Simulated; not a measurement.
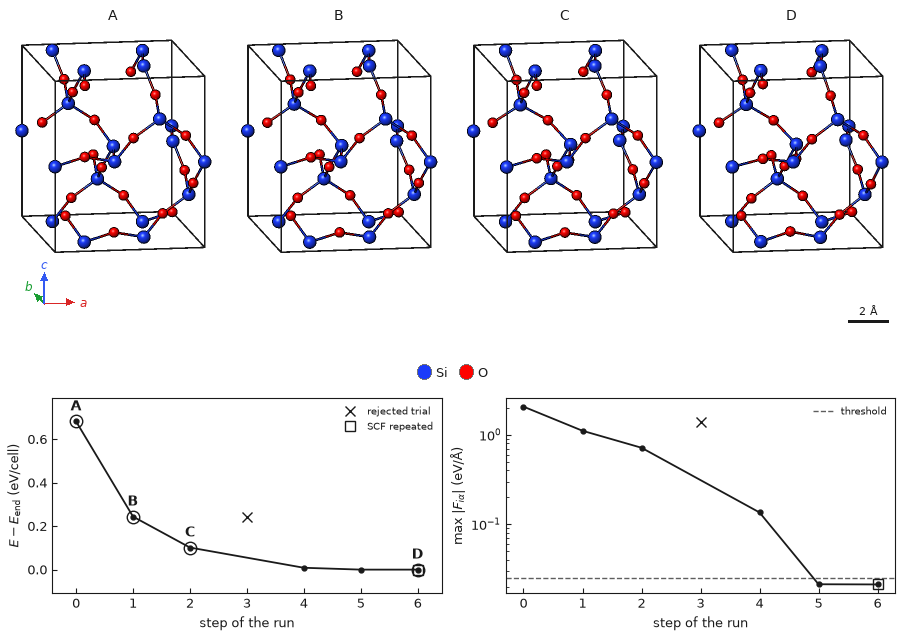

Frames of a relaxation of a defect cell of composition Si₁₂O₂₃, marked on the history of the run. A ball-and-stick model of the cell of the calculation (origin shifted), seen slightly off an axis.

Case: O vacancy (site j), charge +0, atoms relaxed at the host's cell.

Theory: DFT PBE, scalar-relativistic, plane waves, PAW. (plane-wave cutoff 420 eV; k-point mesh 2 × 2 × 2; occupations gaussian; smearing width 0.01 eV; mesh shifted by (0.5, 0.5, 0.5); no spin polarisation; atoms relaxed in a fixed cell; force threshold 0.025 eV/Å; at most 45 steps)

**What happens along the run?**

Over 4 accepted moves (6 points after the start) the energy falls by 0.682 eV per cell of the calculation. Largest force component: 2.1 eV/Å at the start, 0.021 eV/Å at the end. The line search rejected the trial step at point 3 of the run, counted from 0. 1 step only repeated the SCF at the same geometry. The largest moves, 0.27 Å, are those of Si atoms. By element the largest moves are Si 0.27 Å, O 0.26 Å. The cell stays as it was. Among the contacts that change: Si–Si 3.159 → 2.636 Å, O–Si 1.623 → 1.660 Å, O–Si 1.623 → 1.639 Å. Bond angles that change, for instance: Si–O–Si 153.6° → 146.2°, Si–O–Si 153.6° → 159.7°, O–Si–O 110.9° → 104.9°. From step 0 to 1: Si atoms move most (0.13 Å), energy −0.438 eV per cell of the calculation. From step 1 to 2: Si atoms move most (0.16 Å), energy −0.142 eV per cell of the calculation. From step 2 to 6: O atoms move most (0.13 Å), energy −0.102 eV per cell of the calculation.

```json
{"step": "0", "E − E(0), meV/atom": "0.00", "largest force component, eV/Å": "2.0639", "note": ""}
{"step": "1", "E − E(0), meV/atom": "-12.51", "largest force component, eV/Å": "1.1090", "note": ""}
{"step": "2", "E − E(0), meV/atom": "-16.58", "largest force component, eV/Å": "0.7163", "note": ""}
{"step": "3", "E − E(0), meV/atom": "-12.58", "largest force component, eV/Å": "1.4076", "note": "rejected"}
{"step": "4", "E − E(0), meV/atom": "-19.23", "largest force component, eV/Å": "0.1355", "note": ""}
{"step": "5", "E − E(0), meV/atom": "-19.48", "largest force component, eV/Å": "0.0213", "note": ""}
{"step": "6", "E − E(0), meV/atom": "-19.48", "largest force component, eV/Å": "0.0212", "note": "same geometry, SCF repeated"}
```

Limits of the set-up: the periodic images lie only 7.6 Å apart, so the values are limited by the cell's size.

Time and hardware: the PBE relaxation behind this (35 atoms in its input) took 77 s (wall time) on 4 threads of Arm Neoverse N1, with a peak memory of 0.91 GiB. The command was `dft run input.yaml --threads 4 --pin off --max-ram 10240MiB --backend cpu --events-out ev --progress --plain --runs-dir out`. The machine was shared, so the time is rough. The program was a development build.
